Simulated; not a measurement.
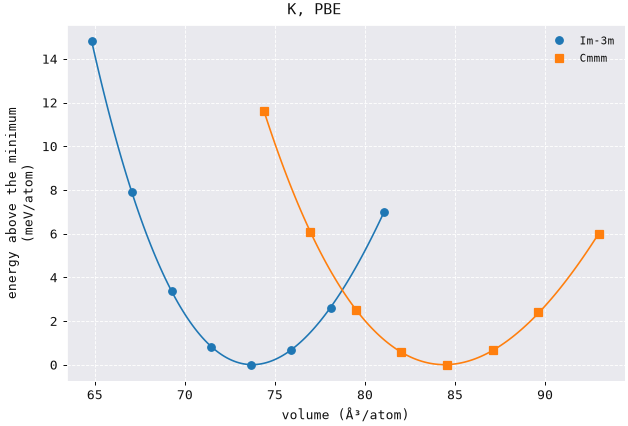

The picture above shows the energy above the minimum against volume, with one curve for each structure, for K. Each energy curve has its own zero, so the curves don't rank the structures.

Calculation: third-order Birch-Murnaghan fit to density functional energies at scaled volumes of the given relaxed cell, shape and atoms relaxed at each volume (as far as symmetry leaves them free); energies count from the fitted minimum; plane waves with PAW datasets, Γ-centred k mesh. Level: PBE, no spin polarisation.

- wave cutoff: 420 eV
- occupations: Gaussian
- smearing width: 0.1 eV

Settings that differ: Im-3m: k mesh 12×12×12; Cmmm: k mesh 6×6×4.

Order the curves by fitted equilibrium volume, smallest first.

Answer. Im-3m 73.74, Cmmm 84.41 Å³/atom.

Order the curves by fitted bulk modulus, smallest first.

Answer. Cmmm 2.57, Im-3m 3.59 GPa.

The computed values:

Im-3m:
```csv
volume (Å³/atom),energy above the minimum (meV/atom)
64.835,14.8
67.046,7.9
69.256,3.4
71.466,0.8
73.676,0.0
75.887,0.7
78.097,2.6
81.044,7.0
```

Cmmm:
```csv
volume (Å³/atom),energy above the minimum (meV/atom)
74.409,11.6
76.946,6.1
79.483,2.5
82.019,0.6
84.556,0.0
87.093,0.7
89.629,2.4
93.012,6.0
```

Wall time of the runs, where recorded: PBE single point (7 runs), 2.5 to 3.1 s each; PBE cell relaxation (2 runs), 11 to 60 s each; PBE fixed-volume relaxation (7 runs, 5 atoms), 48 to 68 s each. They ran on one thread of Arm Neoverse V1. Each time covers all that its run computed. The hosts were shared, so the times are rough. The program was a development build.
